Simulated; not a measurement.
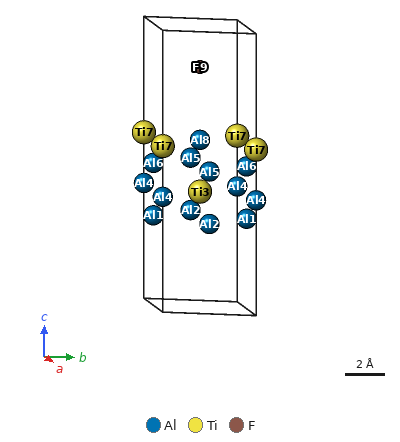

The structure as given in the input (ball-and-stick view of the cell of the calculation, with the vacuum cut short, seen slightly off an axis; atoms are numbered from 1 in the order of the input).

**Run report: Ti₂Al₆F, single-point calculation (part 1 of 2)**

Ti₂Al₆F (slab, 9 atoms in the cell), computed with DFT PBEsol, scalar-relativistic, plane waves, PAW, PAW set soft_1, spin-polarised.

The structure derives from a Materials Project entry. Figures and captions count atoms from 1; the log counts them from 0 in places.

Output
```
Warning: [file] the record states the generating functional pbe (its physics header spells it `PBE`), which answers neither for hamiltonian.xc's functional nor for the pbesol family's — results may be inconsistent (PPs are generated against a specific XC)
Warning: [file] the record states the generating functional pbe (its physics header spells it `PBE`), which answers neither for hamiltonian.xc's functional nor for the pbesol family's — results may be inconsistent (PPs are generated against a specific XC)
Warning: [file] the record states the generating functional pbe (its physics header spells it `PBE`), which answers neither for hamiltonian.xc's functional nor for the pbesol family's — results may be inconsistent (PPs are generated against a specific XC)
Engine: dft, x86_64-unknown-linux-gnu
Pseudopotentials: kind: paw
Pseudopotential: Al, paw, valence charge 3, recommended cutoff 420 eV (normal), [file]
Pseudopotential: Ti, paw, valence charge 12, recommended cutoff 420 eV (normal), [file]
Pseudopotential: F, paw, valence charge 7, recommended cutoff 420 eV (normal), [file]
Functional definition: PBEsol
  exchange = pbesol_x
  correlation = pbesol_c
Crystal: 9 atoms, lattice volume = 486.829 Å³
Basis set: ecut = 420 eV, 9509 PW (Γ), exchange–correlation on 72×72×288 points (8 copies of the dense FFT grid, shifted against one another)
Bands: 34, of which v1, the nominal top of the filled ones, is band 25 counted from 1 (24 counted from 0)
Symmetry: 4 space group operations
k-points: 13 of 36
Non-local potential: Al, projectors of the file, l = 0: 2, l = 1: 2, l = 2: 1
Non-local potential: Ti, projectors of the file, l = 0: 3, l = 1: 2, l = 2: 3, l = 3: 1
Non-local potential: F, projectors of the file, l = 0: 2, l = 1: 2, l = 2: 1
PAW form: soft (Blöchl's): semilocal exchange-correlation on the pseudo side does not see the compensation charge
PAW frozen core: Al, regenerated for the run's functional, and the local potential with it (the file was generated under x = pbe(κ = 0.804, μ = 0.2195149727645171), c = pbe(β = 0.06672455060314922))
PAW frozen core: Ti, regenerated for the run's functional, and the local potential with it (the file was generated under x = pbe(κ = 0.804, μ = 0.2195149727645171), c = pbe(β = 0.06672455060314922))
PAW frozen core: F, regenerated for the run's functional, and the local potential with it (the file was generated under x = pbe(κ = 0.804, μ = 0.2195149727645171), c = pbe(β = 0.06672455060314922))
PAW one-centre angular grid: Al, 110 points (default); XC on 64 Gauss nodes
PAW one-centre angular grid: Ti, 590 points (default); XC on 64 Gauss nodes
PAW one-centre angular grid: F, 110 points (default); XC on 64 Gauss nodes
Starting moments: Σ|m| = 1 μB on 1 of 9 sites
Initial wavefunctions: pseudopotential atomic-orbital guess
Functional: x = pbesol(κ = 0.804, μ = 0.12345679012345678), c = pbesol(β = 0.046)
SCF iter   1: F=—  HF=-8892.584774 eV  |F-HF|=—  |Δ(HF+E_count)|=         —  Δρ=2.78e-2 (↑1.39e-2 ↓2.78e-2)  dr2=2.18e1  dr2_m=6.45e-1  M=0.190 μB ∫|m|=0.285 μB  β_m=0.37  ethr=3.10e-3  p=0.000 e·Å  D=4.29e-7 V/Å  ΔV_dip=-0.00 eV  dr2_dipole=1.58e0  V_vac-E_F(+/−)=7.45/7.45 eV  ⟨swp⟩=9.0  Hψ=4750  notcnv=0
Mixer restart at iter 1: flushing history
efield: sawtooth ramp at fractional position 0.8584 (placed from the atoms, in the widest stretch of the axis that holds none; the zero of the levels goes with the place), width 0.0400; the density the first Hamiltonian is built on has a dipole p = 0.000 e·Å; the dipole correction subtracts the counter field D = 4.29e-7 V/Å, which shifts the + side's vacuum level by -0.00 eV against the − side's; the planar-averaged density in the ramp window peaks in size at 3.4e-6 e/Å³
preconditioner: auto → LDOS  [metal: Δε(μ)=0.088 eV  Ē_g=4.298 eV  σ=0.100 eV  W_gap=0.46  n_scr=62 (ndim 8)  ℏωp=9.4 eV  f_vac=0.536  D(μ)=9.71/eV (n_scr^D=66)]
spin=Collinear: LDOS preconditioning applied to the charge; magnetization (m = ρ↑ − ρ↓) channel mixes plain (no charge-response kernel on spin).
SCF iter   2: F=—  HF=-8890.703039 eV  |F-HF|=—  |Δ(HF+E_count)|=    1.88e0  Δρ=1.55e-2 (↑8.78e-3 ↓1.55e-2)  dr2=8.03e0  dr2_m=1.84e-1  M=0.299 μB ∫|m|=0.359 μB  β_m=0.51  ethr=3.10e-3  p=-0.195 e·Å  D=-7.27e-2 V/Å  ΔV_dip=1.53 eV  dr2_dipole=8.93e-1  V_vac-E_F(+/−)=7.62/6.08 eV  ⟨swp⟩=2.6  Hψ=1704  notcnv=0  defer=58
density mixer auto → msr1: a metal under ldos (density of states about μ 2.10 of a free-electron gas's, 62 screened modes)
SCF iter   3: F=—  HF=-8889.739982 eV  |F-HF|=—  |Δ(HF+E_count)|=   9.63e-1  Δρ=3.27e-3 (↑3.27e-3 ↓3.22e-3)  dr2=8.45e-1  dr2_m=7.68e-3  M=0.459 μB ∫|m|=0.526 μB  β_m=0.76  ethr=3.10e-3  p=-0.527 e·Å  D=-1.96e-1 V/Å  ΔV_dip=4.13 eV  dr2_dipole=1.88e-1  V_vac-E_F(+/−)=8.26/4.13 eV  ⟨swp⟩=3.6  Hψ=1908  notcnv=0  defer=52
SCF iter   4: F=—  HF=-8889.708266 eV  |F-HF|=—  |Δ(HF+E_count)|=   3.17e-2  Δρ=3.17e-3 (↑3.05e-3 ↓3.17e-3)  dr2=2.71e-1  dr2_m=2.00e-2  M=0.573 μB ∫|m|=0.672 μB  β_m=0.71  ethr=1.72e-3  p=-0.558 e·Å  D=-2.07e-1 V/Å  ΔV_dip=4.37 eV  dr2_dipole=4.48e-2  V_vac-E_F(+/−)=8.92/4.54 eV  ⟨swp⟩=2.1  Hψ=1422  notcnv=0  defer=51
SCF iter   5: F=—  HF=-8889.691344 eV  |F-HF|=—  |Δ(HF+E_count)|=   1.69e-2  Δρ=1.89e-3 (↑1.89e-3 ↓1.81e-3)  dr2=1.23e-2  dr2_m=1.35e-2  M=0.621 μB ∫|m|=0.737 μB  β_m=0.85  ethr=5.52e-4  p=-0.622 e·Å  D=-2.31e-1 V/Å  ΔV_dip=4.88 eV  dr2_dipole=2.02e-3  V_vac-E_F(+/−)=9.21/4.33 eV  ⟨swp⟩=2.1  Hψ=1249  notcnv=0  defer=51
SCF iter   6: F=—  HF=-8889.692914 eV  |F-HF|=—  |Δ(HF+E_count)|=   1.57e-3  Δρ=8.58e-4 (↑4.18e-4 ↓8.58e-4)  dr2=4.15e-3  dr2_m=1.16e-3  M=0.638 μB ∫|m|=0.773 μB  β_m=0.90  ethr=2.51e-5  p=-0.655 e·Å  D=-2.44e-1 V/Å  ΔV_dip=5.14 eV  dr2_dipole=3.65e-4  V_vac-E_F(+/−)=9.35/4.21 eV  ⟨swp⟩=3.2  Hψ=1629  notcnv=0  defer=51
SCF iter   7: F=—  HF=-8889.693026 eV  |F-HF|=—  |Δ(HF+E_count)|=   1.12e-4  Δρ=6.65e-4 (↑2.15e-4 ↓6.65e-4)  dr2=1.69e-3  dr2_m=5.24e-4  M=0.631 μB ∫|m|=0.775 μB  β_m=0.95  ethr=8.47e-6  p=-0.651 e·Å  D=-2.42e-1 V/Å  ΔV_dip=5.11 eV  dr2_dipole=1.01e-4  V_vac-E_F(+/−)=9.36/4.26 eV  ⟨swp⟩=2.2  Hψ=1481  notcnv=0  defer=51
SCF iter   8: F=—  HF=-8889.693200 eV  |F-HF|=—  |Δ(HF+E_count)|=   1.74e-4  Δρ=5.95e-4 (↑1.34e-4 ↓5.95e-4)  dr2=6.77e-4  dr2_m=4.64e-4  M=0.623 μB ∫|m|=0.774 μB  β_m=0.97  ethr=3.44e-6  p=-0.652 e·Å  D=-2.42e-1 V/Å  ΔV_dip=5.12 eV  dr2_dipole=3.46e-7  V_vac-E_F(+/−)=9.37/4.25 eV  ⟨swp⟩=2.2  Hψ=1328  notcnv=0  defer=51
SCF iter   9: F=—  HF=-8889.693711 eV  |F-HF|=—  |Δ(HF+E_count)|=   5.11e-4  Δρ=6.69e-4 (↑9.64e-5 ↓6.69e-4)  dr2=5.67e-4  dr2_m=5.66e-4  M=0.620 μB ∫|m|=0.778 μB  β_m=0.99  ethr=1.38e-6  p=-0.655 e·Å  D=-2.43e-1 V/Å  ΔV_dip=5.14 eV  dr2_dipole=1.28e-5  V_vac-E_F(+/−)=9.38/4.24 eV  ⟨swp⟩=2.8  Hψ=1409  notcnv=0  defer=51
SCF iter  10: F=—  HF=-8889.694343 eV  |F-HF|=—  |Δ(HF+E_count)|=   6.32e-4  Δρ=6.75e-4 (↑7.91e-5 ↓6.75e-4)  dr2=6.48e-4  dr2_m=5.96e-4  M=0.617 μB ∫|m|=0.783 μB  β_m=0.33  ethr=1.16e-6  p=-0.655 e·Å  D=-2.44e-1 V/Å  ΔV_dip=5.14 eV  dr2_dipole=9.95e-5  V_vac-E_F(+/−)=9.38/4.24 eV  ⟨swp⟩=2.7  Hψ=1358  notcnv=0  defer=51
SCF iter  11: F=-8889.695323 eV  HF=-8889.695197 eV  |F-HF|=1.26e-4  |Δ(HF+E_count)|=   8.54e-4  Δρ=7.41e-4 (↑7.28e-5 ↓7.41e-4)  dr2=6.17e-4  dr2_m=7.21e-4  M=0.611 μB ∫|m|=0.785 μB  β_m=0.60  ethr=1.16e-6  p=-0.655 e·Å  D=-2.44e-1 V/Å  ΔV_dip=5.14 eV  dr2_dipole=6.50e-5  V_vac-E_F(+/−)=9.38/4.25 eV  ⟨swp⟩=2.5  Hψ=1327  notcnv=0  defer=51
SCF iter  12: F=-8889.697352 eV  HF=-8889.697253 eV  |F-HF|=9.88e-5  |Δ(HF+E_count)|=   2.06e-3  Δρ=8.81e-4 (↑1.02e-4 ↓8.81e-4)  dr2=9.31e-4  dr2_m=1.03e-3  M=0.607 μB ∫|m|=0.790 μB  β_m=0.81  ethr=1.16e-6  p=-0.654 e·Å  D=-2.43e-1 V/Å  ΔV_dip=5.13 eV  dr2_dipole=1.07e-4  V_vac-E_F(+/−)=9.37/4.25 eV  ⟨swp⟩=3.5  Hψ=1549  notcnv=0  defer=51
SCF iter  13: F=-8889.694800 eV  HF=-8889.700240 eV  |F-HF|=5.44e-3  |Δ(HF+E_count)|=   2.99e-3  Δρ=8.18e-4 (↑1.62e-4 ↓8.18e-4)  dr2=5.14e-3  dr2_m=6.68e-4  M=0.618 μB ∫|m|=0.812 μB  β_m=1.00  ethr=1.16e-6  p=-0.650 e·Å  D=-2.42e-1 V/Å  ΔV_dip=5.10 eV  dr2_dipole=1.90e-3  V_vac-E_F(+/−)=9.34/4.24 eV  ⟨swp⟩=3.8  Hψ=1916  notcnv=0  defer=51  recentre
SCF iter  14: F=-8889.697639 eV  HF=-8889.697500 eV  |F-HF|=1.39e-4  |Δ(HF+E_count)|=   2.74e-3  Δρ=1.04e-3 (↑1.17e-4 ↓1.04e-3)  dr2=1.50e-3  dr2_m=1.25e-3  M=0.606 μB ∫|m|=0.789 μB  β_m=0.49  ethr=1.16e-6  p=-0.652 e·Å  D=-2.42e-1 V/Å  ΔV_dip=5.11 eV  dr2_dipole=1.64e-5  V_vac-E_F(+/−)=9.36/4.25 eV  ⟨swp⟩=3.5  Hψ=1717  notcnv=0  defer=51
SCF iter  15: F=-8889.696117 eV  HF=-8889.695744 eV  |F-HF|=3.73e-4  |Δ(HF+E_count)|=   1.76e-3  Δρ=9.29e-4 (↑6.28e-5 ↓9.29e-4)  dr2=9.67e-4  dr2_m=9.79e-4  M=0.604 μB ∫|m|=0.783 μB  β_m=1.00  ethr=1.16e-6  p=-0.652 e·Å  D=-2.43e-1 V/Å  ΔV_dip=5.12 eV  dr2_dipole=1.27e-5  V_vac-E_F(+/−)=9.37/4.25 eV  ⟨swp⟩=3.2  Hψ=1474  notcnv=0  defer=51  recentre
SCF iter  16: F=-8889.698160 eV  HF=-8889.697849 eV  |F-HF|=3.11e-4  |Δ(HF+E_count)|=   2.10e-3  Δρ=1.08e-3 (↑5.54e-5 ↓1.08e-3)  dr2=1.47e-3  dr2_m=1.36e-3  M=0.603 μB ∫|m|=0.778 μB  β_m=0.21  ethr=1.16e-6  p=-0.648 e·Å  D=-2.41e-1 V/Å  ΔV_dip=5.08 eV  dr2_dipole=7.63e-5  V_vac-E_F(+/−)=9.34/4.25 eV  ⟨swp⟩=3.4  Hψ=1578  notcnv=0  defer=51
SCF iter  17: F=-8889.698689 eV  HF=-8889.698619 eV  |F-HF|=6.95e-5  |Δ(HF+E_count)|=   7.71e-4  Δρ=1.12e-3 (↑8.10e-5 ↓1.12e-3)  dr2=1.76e-3  dr2_m=1.40e-3  M=0.601 μB ∫|m|=0.780 μB  β_m=0.47  ethr=1.16e-6  p=-0.647 e·Å  D=-2.41e-1 V/Å  ΔV_dip=5.08 eV  dr2_dipole=9.30e-5  V_vac-E_F(+/−)=9.33/4.25 eV  ⟨swp⟩=2.5  Hψ=1270  notcnv=0  defer=51
SCF iter  18: F=-8889.700446 eV  HF=-8889.700460 eV  |F-HF|=1.40e-5  |Δ(HF+E_count)|=   1.84e-3  Δρ=2.73e-4 (↑6.14e-5 ↓2.73e-4)  dr2=1.12e-4  dr2_m=9.94e-5  M=0.612 μB ∫|m|=0.787 μB  β_m=0.78  ethr=1.16e-6  p=-0.643 e·Å  D=-2.39e-1 V/Å  ΔV_dip=5.04 eV  dr2_dipole=1.79e-5  V_vac-E_F(+/−)=9.29/4.25 eV  ⟨swp⟩=3.5  Hψ=1627  notcnv=0  defer=51
SCF iter  19: F=-8889.700492 eV  HF=-8889.700485 eV  |F-HF|=6.86e-6  |Δ(HF+E_count)|=   2.53e-5  Δρ=1.91e-4 (↑8.41e-5 ↓1.91e-4)  dr2=6.79e-5  dr2_m=5.66e-5  M=0.615 μB ∫|m|=0.780 μB  β_m=0.89  ethr=2.28e-7  p=-0.642 e·Å  D=-2.39e-1 V/Å  ΔV_dip=5.03 eV  dr2_dipole=7.84e-6  V_vac-E_F(+/−)=9.28/4.25 eV  ⟨swp⟩=2.0  Hψ=1371  notcnv=0  defer=51
SCF iter  20: F=-8889.700459 eV  HF=-8889.700506 eV  |F-HF|=4.74e-5  |Δ(HF+E_count)|=   2.11e-5  Δρ=2.19e-4 (↑9.98e-5 ↓2.19e-4)  dr2=1.57e-4  dr2_m=8.30e-5  M=0.615 μB ∫|m|=0.774 μB  β_m=0.94  ethr=1.39e-7  p=-0.641 e·Å  D=-2.38e-1 V/Å  ΔV_dip=5.02 eV  dr2_dipole=2.68e-5  V_vac-E_F(+/−)=9.28/4.25 eV  ⟨swp⟩=2.5  Hψ=1332  notcnv=0  defer=51
SCF iter  21: F=-8889.700122 eV  HF=-8889.700178 eV  |F-HF|=5.59e-5  |Δ(HF+E_count)|=   3.28e-4  Δρ=5.52e-4 (↑2.05e-5 ↓5.52e-4)  dr2=4.75e-4  dr2_m=3.38e-4  M=0.612 μB ∫|m|=0.773 μB  β_m=0.94  ethr=1.39e-7  p=-0.644 e·Å  D=-2.40e-1 V/Å  ΔV_dip=5.05 eV  dr2_dipole=4.78e-5  V_vac-E_F(+/−)=9.30/4.25 eV  ⟨swp⟩=3.5  Hψ=1868  notcnv=0  defer=51  recentre
SCF iter  22: F=-8889.700535 eV  HF=-8889.700552 eV  |F-HF|=1.70e-5  |Δ(HF+E_count)|=   3.74e-4  Δρ=4.88e-5 (↑3.79e-5 ↓4.88e-5)  dr2=1.72e-5  dr2_m=6.63e-6  M=0.616 μB ∫|m|=0.774 μB  β_m=0.97  ethr=1.39e-7  p=-0.642 e·Å  D=-2.39e-1 V/Å  ΔV_dip=5.04 eV  dr2_dipole=6.68e-6  V_vac-E_F(+/−)=9.29/4.25 eV  ⟨swp⟩=3.5  Hψ=1595  notcnv=0  defer=51
SCF iter  23: F=-8889.700546 eV  HF=-8889.700552 eV  |F-HF|=5.20e-6  |Δ(HF+E_count)|=   5.07e-7  Δρ=4.29e-5 (↑1.21e-5 ↓4.29e-5)  dr2=9.06e-6  dr2_m=2.45e-6  M=0.618 μB ∫|m|=0.773 μB  β_m=0.97  ethr=3.50e-8  p=-0.643 e·Å  D=-2.39e-1 V/Å  ΔV_dip=5.04 eV  dr2_dipole=1.44e-6  V_vac-E_F(+/−)=9.29/4.25 eV  ⟨swp⟩=2.5  Hψ=1405  notcnv=0  defer=51
SCF iter  24: F=-8889.700554 eV  HF=-8889.700554 eV  |F-HF|=1.27e-7  |Δ(HF+E_count)|=   2.60e-6  Δρ=1.23e-5 (↑1.04e-5 ↓1.23e-5)  dr2=4.47e-7  dr2_m=4.53e-7  M=0.619 μB ∫|m|=0.773 μB  β_m=0.99  ethr=1.85e-8  p=-0.643 e·Å  D=-2.39e-1 V/Å  ΔV_dip=5.04 eV  dr2_dipole=9.57e-9  V_vac-E_F(+/−)=9.29/4.25 eV  ⟨swp⟩=1.8  Hψ=1110  notcnv=0  defer=51
SCF iter  25: F=-8889.700555 eV  HF=-8889.700555 eV  |F-HF|=3.32e-8  |Δ(HF+E_count)|=   5.46e-7  Δρ=7.76e-6 (↑5.41e-6 ↓7.76e-6)  dr2=2.33e-7  dr2_m=1.66e-7  M=0.620 μB ∫|m|=0.772 μB  β_m=0.99  ethr=9.13e-10  p=-0.643 e·Å  D=-2.39e-1 V/Å  ΔV_dip=5.04 eV  dr2_dipole=9.85e-9  V_vac-E_F(+/−)=9.29/4.25 eV  ⟨swp⟩=3.4  Hψ=1960  notcnv=0  defer=51
SCF iter  26: F=-8889.700555 eV  HF=-8889.700555 eV  |F-HF|=1.24e-8  |Δ(HF+E_count)|=   3.59e-7  Δρ=5.07e-6 (↑3.66e-6 ↓5.07e-6)  dr2=8.69e-8  dr2_m=5.62e-8  M=0.621 μB ∫|m|=0.771 μB  β_m=1.00  ethr=4.76e-10  p=-0.643 e·Å  D=-2.39e-1 V/Å  ΔV_dip=5.04 eV  dr2_dipole=2.05e-9  V_vac-E_F(+/−)=9.29/4.25 eV  ⟨swp⟩=2.7  Hψ=1672  notcnv=0  defer=51
SCF iter  27: F=-8889.700555 eV  HF=-8889.700555 eV  |F-HF|=1.15e-8  |Δ(HF+E_count)|=   8.58e-8  Δρ=2.00e-6 (↑1.75e-6 ↓2.00e-6)  dr2=2.15e-8  dr2_m=1.15e-8  M=0.621 μB ∫|m|=0.770 μB  β_m=1.00  ethr=1.77e-10  p=-0.643 e·Å  D=-2.39e-1 V/Å  ΔV_dip=5.04 eV  dr2_dipole=1.93e-9  V_vac-E_F(+/−)=9.29/4.25 eV  ⟨swp⟩=2.7  Hψ=1540  notcnv=0  defer=51
SCF iter  28: F=-8889.700555 eV  HF=-8889.700555 eV  |F-HF|=1.82e-8  |Δ(HF+E_count)|=   3.97e-8  Δρ=1.40e-6 (↑1.40e-6 ↓1.03e-6)  dr2=2.42e-8  dr2_m=2.87e-9  M=0.621 μB ∫|m|=0.770 μB  β_m=0.94  ethr=4.40e-11  p=-0.643 e·Å  D=-2.39e-1 V/Å  ΔV_dip=5.04 eV  dr2_dipole=1.19e-9  V_vac-E_F(+/−)=9.29/4.25 eV  ⟨swp⟩=22.2  Hψ=8124  notcnv=0
SCF iter  29: F=-8889.700555 eV  HF=-8889.700555 eV  |F-HF|=5.66e-8  |Δ(HF+E_count)|=   3.18e-9  Δρ=2.52e-6 (↑5.68e-7 ↓2.52e-6)  dr2=4.88e-8  dr2_m=7.55e-9  M=0.621 μB ∫|m|=0.770 μB  β_m=0.97  ethr=4.40e-11  p=-0.643 e·Å  D=-2.39e-1 V/Å  ΔV_dip=5.04 eV  dr2_dipole=1.57e-8  V_vac-E_F(+/−)=9.29/4.25 eV  ⟨swp⟩=9.3  Hψ=5309  notcnv=0
SCF iter  30: F=-8889.700555 eV  HF=-8889.700555 eV  |F-HF|=9.50e-9  |Δ(HF+E_count)|=   2.06e-9  Δρ=1.14e-6 (↑3.77e-7 ↓1.14e-6)  dr2=9.48e-9  dr2_m=1.76e-9  M=0.621 μB ∫|m|=0.770 μB  ethr=4.40e-11  p=-0.643 e·Å  D=-2.39e-1 V/Å  ΔV_dip=5.04 eV  dr2_dipole=1.80e-9  V_vac-E_F(+/−)=9.29/4.25 eV  ⟨swp⟩=8.7  Hψ=4803  notcnv=0
SCF 1 converged in 30 iterations: F = -8889.700555 eV  dr2 = 9.48e-9
  greatest PAW one-centre occupation: 0.998 electrons in one spin orbital (limit 2), on the Ti atom at site 2 (counted from 0), in its partial waves of l = 0
```

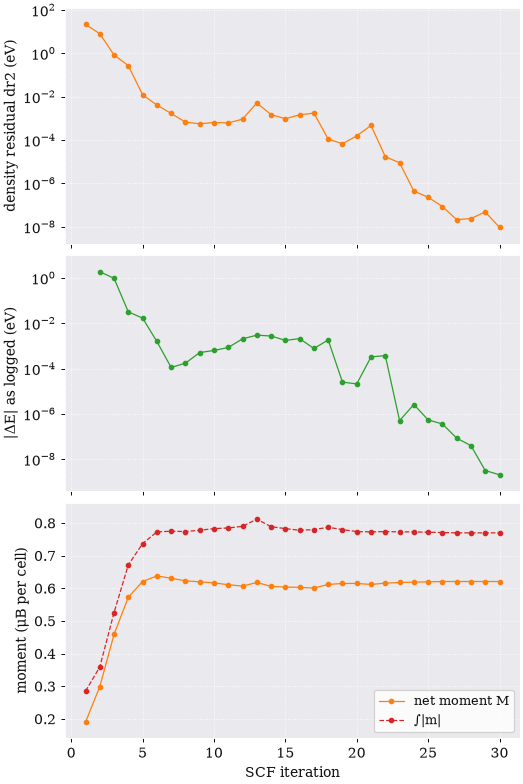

Convergence of the self-consistent field: density residual dr2, size of the energy change and magnetic moment against the SCF iteration. The residual falls unevenly and jumps up by a factor of two or more 4 times on the way down. The net moment goes from 0.2 to 0.6 μB per cell.

Time and hardware: the PBEsol single point behind this (9 atoms in its input) took 90 s of wall time on one thread of Intel Xeon Platinum 8488C (Sapphire Rapids), with a peak memory of 0.81 GiB. Launch command: `dft run input.yaml --threads 1 --pin off --max-ram 3072MiB --backend cpu --events-out ev --progress --plain --runs-dir out`. The host was shared, so the time is rough. The program was a development build.
